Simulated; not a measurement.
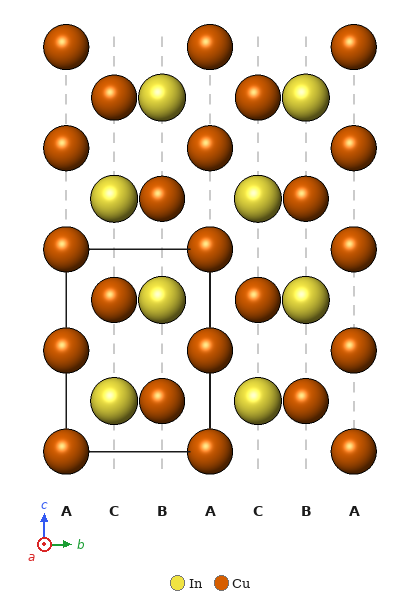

The picture looks along a close-packed row of the hexagonal mesh; c points upwards. The dashed lines mark the three columns A (0, 0), B (1/3, 2/3) and C (2/3, 1/3). The sequence starts with the first layer at or above the cell's origin.

InCu₂: a calculation's input that goes back to an entry of the Crystallography Open Database (an earlier step may have relaxed or displaced it).

Read off the stacking sequence over one period.

Answer. Cu(A) – Cu(B)+In(C) – Cu(A) – In(B)+Cu(C) (four layers in 5.23 Å).

Cost: the PBE single point behind this (6 atoms in its input) took 21 s of wall time on one thread (processor not recorded). The program was a development build.
